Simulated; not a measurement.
## Run report: SnO2, phonon calculation (part 1 of 2)

- system: SnO2 (I4/m, 12 atoms in the cell)
- method: DFT, PBEsol, plane waves, PAW, no spin polarisation

The structure derives from a Materials Project entry. The geometry comes from this level: PBEsol.

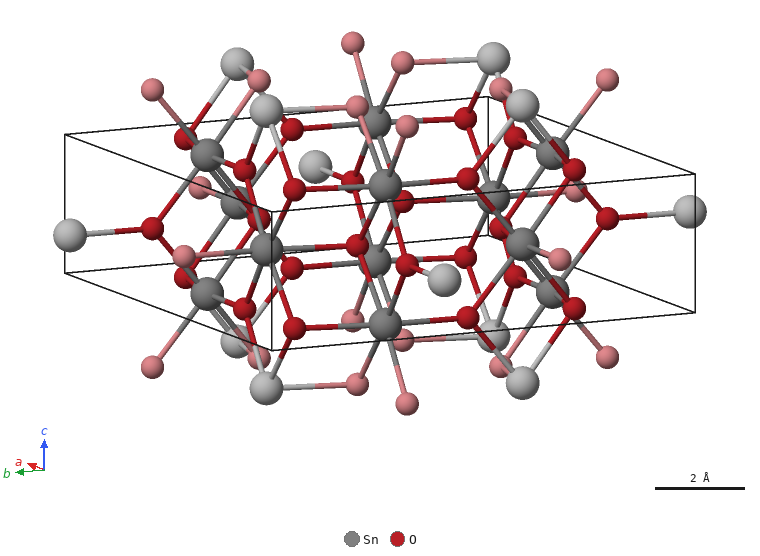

Fig. 1: The input geometry (ball-and-stick view of the cell 2 times as large as that of the calculation, set on its symmetry axes, seen at an oblique angle; neighbours outside the cell are drawn fainter). An atom can appear more than once, as a periodic image. Near neighbours in the periodic cell (some may lie outside the picture): Sn has 6 O at 2.05 to 2.12 Å; O has 3 Sn at 2.05 to 2.12 Å.

### Input file
```yaml
crystal:
  lattice:
    - [-5.3412557471, 5.3412557471, 1.598498885]
    - [5.3412557471, -5.3412557471, 1.598498885]
    - [5.3412557471, 5.3412557471, -1.598498885]
  atoms:
    - { symbol: Sn, position: [0.349216297, 0.1659726302, 0.5151889272] }
    - { symbol: Sn, position: [0.8340273698, 0.349216297, 0.1832436667] }
    - { symbol: Sn, position: [0.1659726302, 0.650783703, 0.8167563333] }
    - { symbol: Sn, position: [0.650783703, 0.8340273698, 0.4848110728] }
    - { symbol: O, position: [0.1602605507, 0.4588342576, 0.6190948082] }
    - { symbol: O, position: [0.5411657424, 0.1602605507, 0.7014262931] }
    - { symbol: O, position: [0.4588342576, 0.8397394493, 0.2985737069] }
    - { symbol: O, position: [0.8397394493, 0.5411657424, 0.3809051918] }
    - { symbol: O, position: [0.8440693383, 0.7908073385, 0.6348766768] }
    - { symbol: O, position: [0.2091926615, 0.8440693383, 0.0532619997] }
    - { symbol: O, position: [0.1559306617, 0.2091926615, 0.3651233232] }
    - { symbol: O, position: [0.7908073385, 0.1559306617, 0.9467380003] }
kpoints:
  mp_grid: { grid: [6, 6, 6] }
hamiltonian:
  xc: pbesol
scf:
  occupations: { method: fixed }
phonons:
  method: dfpt
  dielectric: true
  qpoints: [[0, 0, 0]]
  rigid_motions: translations
```

Run on 1 × NVIDIA H100 80GB HBM3, 2 threads of AMD EPYC (Zen 3), 1656 GiB of memory available, shared host.

### The program's output
```
Engine: dft, x86_64-unknown-linux-gnu
Pseudopotentials: kind: paw
Pseudopotential: Sn, paw, valence charge 14, recommended cutoff 420 eV (normal), Sn.paw
Pseudopotential: O, paw, valence charge 6, recommended cutoff 420 eV (normal), O.paw
Functional definition: PBEsol
  exchange = pbesol_x
  correlation = pbesol_c
Crystal: 12 atoms, lattice volume = 182.414 Å³
Basis set: ecut = 420 eV, 3549 PW (Γ), exchange–correlation on 108×108×108 points (8 copies of the dense FFT grid, shifted against one another)
Bands: 64, of which v1, the nominal top of the filled ones, is band 52 counted from 1 (51 counted from 0)
Symmetry: 8 space group operations
k-points: 112 of 216 (irreducible under 1 space group operation, time reversal used)
Non-local potential: Sn, projectors of the file, l = 0: 2, l = 1: 2, l = 2: 2, l = 3: 2
Non-local potential: O, projectors of the file, l = 0: 2, l = 1: 2, l = 2: 1
PAW form: soft (Blöchl's): semilocal exchange-correlation on the pseudo side does not see the compensation charge
PAW frozen core: Sn, regenerated for the run's functional, and the local potential with it (the file was generated under x = pbe(κ = 0.804, μ = 0.2195149727645171), c = pbe(β = 0.06672455060314922))
PAW frozen core: O, regenerated for the run's functional, and the local potential with it (the file was generated under x = pbe(κ = 0.804, μ = 0.2195149727645171), c = pbe(β = 0.06672455060314922))
PAW one-centre angular grid: Sn, 590 points (default); XC on 64 Gauss nodes
PAW one-centre angular grid: O, 110 points (default); XC on 64 Gauss nodes
Initial density: superposition of atomic densities (neutral atoms: chi_scale 0, normalization atom), corrected by the library's trained network
Initial wavefunctions: pseudopotential atomic-orbital guess
Functional: x = pbesol(κ = 0.804, μ = 0.12345679012345678), c = pbesol(β = 0.046)
SCF iter   1: F=—  HF=-28285.262785 eV  |F-HF|=—  |Δ(HF+E_count)|=         —  Δρ=1.47e-2  dr2=3.31e-1  ethr=1.77e-3  ⟨swp⟩=5.5  Hψ=27413  notcnv=0  defer=1099
preconditioner: auto → Resta (q_TF=auto, 2.484 Å⁻¹)  ε∞=3.2  [insulator: Δε(μ)=1.783 eV  Ē_g=19.031 eV  n_scr=48 (ndim 8)  ℏωp=28.0 eV  f_vac=0.217  ε∞_Penn≈3.2  vacuum switching on, ρ_ref=2.6e-2 e/Å³]
SCF iter   2: F=—  HF=-28285.176404 eV  |F-HF|=—  |Δ(HF+E_count)|=   8.64e-2  Δρ=3.02e-3  dr2=8.55e-3  ethr=3.19e-4  ⟨swp⟩=2.0  Hψ=10891  notcnv=0  defer=1105
SCF iter   3: F=—  HF=-28285.175245 eV  |F-HF|=—  |Δ(HF+E_count)|=   1.16e-3  Δρ=1.16e-3  dr2=1.78e-3  ethr=8.22e-6  ⟨swp⟩=2.4  Hψ=12276  notcnv=0  defer=1118
SCF iter   4: F=—  HF=-28285.175258 eV  |F-HF|=—  |Δ(HF+E_count)|=   1.28e-5  Δρ=3.60e-4  dr2=2.24e-4  ethr=1.71e-6  ⟨swp⟩=2.9  Hψ=12286  notcnv=0  defer=1118
SCF iter   5: F=—  HF=-28285.174913 eV  |F-HF|=—  |Δ(HF+E_count)|=   3.45e-4  Δρ=2.11e-4  dr2=7.34e-5  ethr=2.16e-7  ⟨swp⟩=2.0  Hψ=9585  notcnv=0  defer=1085
SCF iter   6: F=—  HF=-28285.174904 eV  |F-HF|=—  |Δ(HF+E_count)|=   9.05e-6  Δρ=3.72e-5  dr2=1.81e-6  ethr=7.06e-8  ⟨swp⟩=2.0  Hψ=8716  notcnv=0  defer=893
SCF iter   7: F=—  HF=-28285.175604 eV  |F-HF|=—  |Δ(HF+E_count)|=   7.00e-4  Δρ=8.57e-6  dr2=1.08e-7  ethr=1.74e-9  ⟨swp⟩=2.4  Hψ=12670  notcnv=0  defer=865
SCF iter   8: F=—  HF=-28285.175604 eV  |F-HF|=—  |Δ(HF+E_count)|=   4.78e-8  Δρ=1.72e-6  dr2=3.74e-9  ethr=1.04e-10  ⟨swp⟩=2.0  Hψ=12168  notcnv=0  defer=865
SCF iter   9: F=—  HF=-28285.175604 eV  |F-HF|=—  |Δ(HF+E_count)|=   2.54e-9  Δρ=4.76e-7  dr2=4.59e-10  ethr=3.59e-12  ⟨swp⟩=2.2  Hψ=12607  notcnv=0  defer=865
SCF iter  10: F=-28285.175604 eV  HF=-28285.175604 eV  |F-HF|=3.64e-12  |Δ(HF+E_count)|=  2.36e-10  Δρ=9.40e-8  dr2=1.65e-11  ethr=1.00e-12  ⟨swp⟩=19.9  Hψ=57330  notcnv=0
SCF 1 converged in 10 iterations: F = -28285.175604 eV  dr2 = 1.65e-11
  greatest PAW one-centre occupation: 0.996 electrons in one spin orbital (limit 2), on the Sn atom at site 3 (counted from 0), in its partial waves of l = 2
the response reads at least the filled bands of the reference SCF and the lowest empty band at each k-point, and that SCF's band table does not vouch for those bands. The notice of the band table in this run's record says why
NSCF: frozen V_eff on 1 k-points
NSCF: frozen V_eff on 1 k-points
NSCF: frozen V_eff on 36 k-points
NSCF: frozen V_eff on 36 k-points
DFPT response loops at q = (0, 0, 0) (fractional): preconditioner auto → none (the input reference at scf.mixing.eps_inf says where Resta's filter doesn't serve); β = 0.50; Anderson in place of MSR1
DFPT response loops at Γ: preconditioner auto → none (the input reference at scf.mixing.eps_inf says where Resta's filter doesn't serve); β = 0.50; Broyden in place of MSR1
── the response to a field inside a basis, on 8×8×6 k-points: an SCF that follows is theirs, and a resumed run solves both again ──
Bands: 53, of which v1, the nominal top of the filled ones, is band 52 counted from 1 (51 counted from 0)
k-points: 192 of 384 (irreducible under 2 space group operations)
Initial density: handed on by an earlier stage of this run
Initial wavefunctions: pseudopotential atomic-orbital guess (no wavefunctions were taken with the density)
Eigensolver: Dense (192 Hₖ)
SCF iter   1: F=—  HF=-28284.682300 eV  |F-HF|=—  |Δ(HF+E_count)|=         —  Δρ=7.25e-4  dr2=2.43e-4  ethr=1.00e-1
preconditioner: auto → Resta (q_TF=auto, 2.484 Å⁻¹)  ε∞=4.2  [insulator: Δε(μ)=1.988 eV  Ē_g=15.555 eV  n_scr=48 (ndim 8)  ℏωp=28.0 eV  f_vac=0.215  ε∞_Penn≈4.2]
SCF iter   2: F=—  HF=-28284.682445 eV  |F-HF|=—  |Δ(HF+E_count)|=   1.45e-4  Δρ=3.72e-4  dr2=6.99e-5  ethr=2.34e-7
SCF iter   3: F=—  HF=-28284.682515 eV  |F-HF|=—  |Δ(HF+E_count)|=   7.08e-5  Δρ=1.11e-4  dr2=1.26e-5  ethr=6.72e-8
SCF iter   4: F=—  HF=-28284.682516 eV  |F-HF|=—  |Δ(HF+E_count)|=   6.20e-7  Δρ=2.15e-5  dr2=1.31e-6  ethr=1.21e-8
SCF iter   5: F=—  HF=-28284.682516 eV  |F-HF|=—  |Δ(HF+E_count)|=   3.77e-7  Δρ=1.56e-5  dr2=5.92e-7  ethr=1.26e-9
SCF iter   6: F=—  HF=-28284.682516 eV  |F-HF|=—  |Δ(HF+E_count)|=   5.08e-8  Δρ=6.02e-6  dr2=1.05e-7  ethr=5.69e-10
SCF iter   7: F=-28284.682516 eV  HF=-28284.682516 eV  |F-HF|=1.99e-8  |Δ(HF+E_count)|=   3.69e-8  Δρ=1.62e-6  dr2=1.37e-8  ethr=1.01e-10
SCF 1 converged in 7 iterations: F = -28284.682516 eV  dr2 = 1.37e-8
  greatest PAW one-centre occupation: 0.997 electrons in one spin orbital (limit 2), on the Sn atom at site 3 (counted from 0), in its partial waves of l = 2
DFPT response loops at Γ: mixed as the last ones told, above
WARN: field response: ε∞ stands inside a basis, on 8×8×6 points; the force constants stand on the 6×6×6 k-mesh, whose period is 11.09 times the interband length at k = (0.0000, 0.0000, 0.0000), direct gap 2.090 eV, under 14: take them and everything formed from them as unconverged, and compare with a denser kpoints.mp_grid
SCF converged after 10 iterations
Free energy (F): -28285.175604 eV
Harris-Foulkes:  -28285.175604 eV  (|F-HF|=3.64e-12)
Internal energy: -28285.175604 eV  (E = F + TS)
E sigma→0 (E₀):  -28285.175604 eV
Fermi energy:    5.271213 eV
--- Per-component energies (eV) ---
  E_band       = -621.745690
  E_kinetic    = 2155.943283
  E_local      = -10392.036123  (includes V_loc(G=0)·N_el)
  E_nonlocal   = 276.769338
  E_hartree    = 5116.196870
  E_xc         = -2087.636946
  E_vxc        = -1123.342657  (∫ρ·V_xc dr)
  E_paw        = -17522.708491  (= ΣΔE_a)
  E_vpaw       = -1771.492550  (= ΣTr[D̂ρ^β])
  E_aug_tail   = 0.019441  (compensation charges beyond the density's cutoff)
  E_ewald      = -5833.144640
  E_core_change = 1.421662  (= ΣΔE_core)
  E_smearing   = -0.000000  (= −TS)
  E_closure    = -0.000000  (closes the sum)
  Σ components = -28285.175604   (vs F -28285.175604, Δ=0.00e0)
--- Band table (eV; the first three rows and the last of 112) ---
  k-point 0: bands = ["-15.1693", "-15.1693", "-14.9900", "-14.5656", "-14.4163", "-14.3722", "-14.3565", "-14.3565", "-14.3467", "-14.3467", "-14.3129", "-14.2961", "-14.2455", "-14.2152", "-14.1568", "-14.1568", "-14.1517", "-14.1517", "-14.0953", "-14.0794", "-12.9799", "-12.1540", "-11.7350", "-11.7350", "-11.4163", "-10.4310", "-9.9033", "-9.9033", "-1.1060", "-0.7336", "-0.7336", "1.0443", "1.7558", "2.3955", "2.3955", "2.6040", "2.6302", "2.6302", "2.7343", "3.3993", "3.7053", "4.0239", "4.1221", "4.4018", "4.4018", "4.5640", "4.5640", "4.6121", "4.7758", "5.0585", "5.0585", "5.0911", "7.1813", "10.1610", "10.1610", "10.5720", "12.0893", "12.0893", "12.5958", "12.6017", "14.4561", "15.8252", "15.9553", "15.9553"]
  k-point 1: bands = ["-15.1907", "-15.1702", "-14.9471", "-14.5788", "-14.4162", "-14.3850", "-14.3567", "-14.3565", "-14.3459", "-14.3412", "-14.3118", "-14.2972", "-14.2462", "-14.2228", "-14.1571", "-14.1565", "-14.1516", "-14.1514", "-14.0942", "-14.0805", "-12.9514", "-12.2360", "-11.7240", "-11.6807", "-11.3746", "-10.5474", "-9.8925", "-9.8384", "-1.3568", "-0.7650", "-0.3920", "1.0786", "1.7209", "2.3015", "2.3954", "2.4233", "2.6942", "2.7441", "2.8092", "3.4636", "3.6506", "3.9939", "4.1089", "4.3923", "4.4017", "4.4530", "4.5810", "4.6337", "4.7699", "4.9518", "5.0575", "5.1711", "7.3856", "9.8713", "10.2150", "10.7343", "12.0698", "12.1080", "12.5583", "12.6195", "14.4347", "15.6349", "15.9273", "16.0635"]
```

Cost: the PBEsol phonon run behind this took 3.8 min of wall time on one NVIDIA H100 GPU, with 2 threads of AMD EPYC 7R13 (Zen 3). The machine was shared, and the program was a development build.
